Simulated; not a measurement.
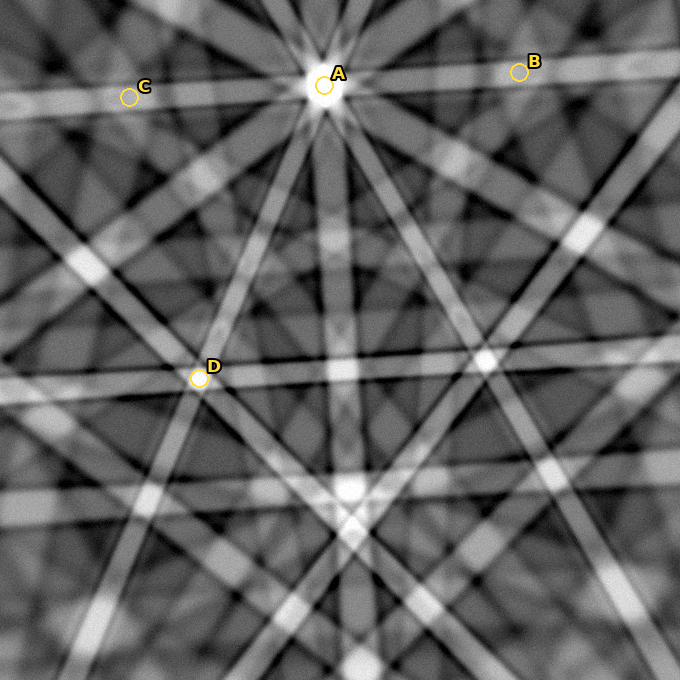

Simulated Kikuchi (electron backscatter) pattern at 15 kV: kinematic bands of width 2θ(Bragg) in gnomonic projection, seen from the camera side; the frame spans ±37° from its centre. Crystal: MoS₂, space group P6_3/mmc (No. 194), a = 3.140 Å, c = 12.530 Å (hexagonal axes). Structure: the input geometry of an electronic-structure calculation (not necessarily at equilibrium).

Pole A is [001] and pole B is [032].

**Index the poles C and D.**

C is [0-32], 20.6° from A and 41.2° from B. D is [301], 36.9° from A and 50.0° from B.

**Which band joins A and B, and how wide is it?**

It comes from the planes common to both zones. The strongest order is 1 0 0 with d = 2.719 Å, so the band is 2θ = 2.1° wide (λ = 0.0994 Å). Other orders of the same planes (2 0 0) lie on the same centre line with other widths.

Run time: the calculation behind this (6 atoms in its input) took 1.8 s (wall time) on 2 threads of Arm Neoverse V1, with a peak memory of 0.38 GiB. The host was shared with other jobs. The program was a development build.
